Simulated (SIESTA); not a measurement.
System: BaBrF (space group P4/nmm).

Computed with SIESTA 5.4.2: DFT in numerical atomic orbitals with pseudopotentials, no spin polarisation; energies at scaled volumes of the given cell, shape and fractions fixed, counted from the fit's minimum, third-order Birch-Murnaghan fit. All runs: no spin polarisation.

| setting | value |
| --- | --- |
| occupations | Fermi–Dirac |
| smearing width | 0.05 eV |
| potentials | PseudoDojo 0.4 standard, converted to PSML, two zetas on semicore shells |

Settings that differ: PBEsol: k mesh 6×6×4; LDA: k mesh 4×4×3.

What does the calculation give for the pressure against volume, with one curve for each functional? The cases: PBEsol; LDA.

The fitted equilibrium volumes, smallest first, are LDA 23.700, PBEsol 24.761 Å³/atom. The fitted bulk moduli, smallest first, are PBEsol 48.7, LDA 56.3 GPa. For PBEsol, the pressure falls from 2.39 GPa at volume 23.69 Å³/atom to −3.08 GPa at 26.71 Å³/atom, and changes sign near 24.77 Å³/atom. For LDA, the pressure falls from 0.03 GPa at volume 23.69 Å³/atom to −5.07 GPa at 26.71 Å³/atom.

PBEsol:
```json
{"volume (Å³/atom)": "23.69", "pressure (GPa)": "2.39"}
{"volume (Å³/atom)": "24.19", "pressure (GPa)": "1.21"}
{"volume (Å³/atom)": "24.70", "pressure (GPa)": "0.13"}
{"volume (Å³/atom)": "25.20", "pressure (GPa)": "-0.83"}
{"volume (Å³/atom)": "25.71", "pressure (GPa)": "-1.66"}
{"volume (Å³/atom)": "26.21", "pressure (GPa)": "-2.40"}
{"volume (Å³/atom)": "26.71", "pressure (GPa)": "-3.08"}
```

LDA:
```json
{"volume (Å³/atom)": "23.69", "pressure (GPa)": "0.03"}
{"volume (Å³/atom)": "24.19", "pressure (GPa)": "-1.10"}
{"volume (Å³/atom)": "24.70", "pressure (GPa)": "-2.10"}
{"volume (Å³/atom)": "25.20", "pressure (GPa)": "-2.99"}
{"volume (Å³/atom)": "25.71", "pressure (GPa)": "-3.77"}
{"volume (Å³/atom)": "26.21", "pressure (GPa)": "-4.46"}
{"volume (Å³/atom)": "26.71", "pressure (GPa)": "-5.07"}
```

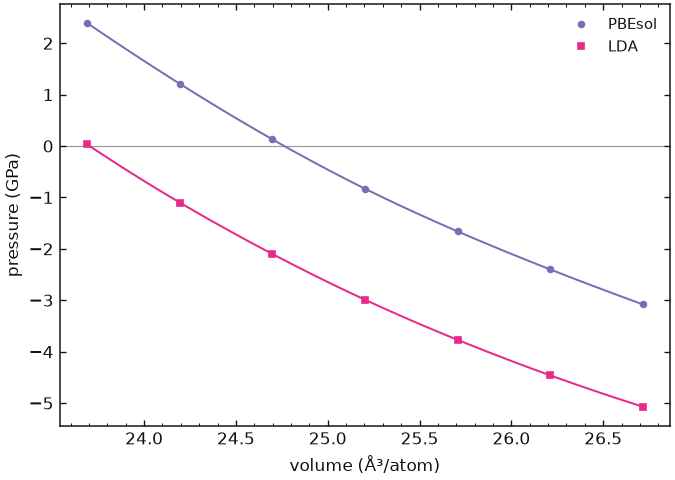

Limits of the calculation: the fit and the printed pressures may not fully agree, or the minimum may lie near the end of the range (LDA); mulliken charges of long orbitals; the atomic fractions, and in a volume scan the shape, are frozen while scaling, which makes layered, chain and framework solids too stiff.

Wall time of the runs with 6 atoms in the input: LDA single point (7 runs), 65 to 71 s each; PBEsol single point (7 runs), 74 to 84 s each; LDA equation of state, 8 min; PBEsol equation of state, 9.2 min. They ran on one thread of Intel Xeon 6975P-C (Granite Rapids). Each time covers all that its run computed. The hosts were shared with other jobs.
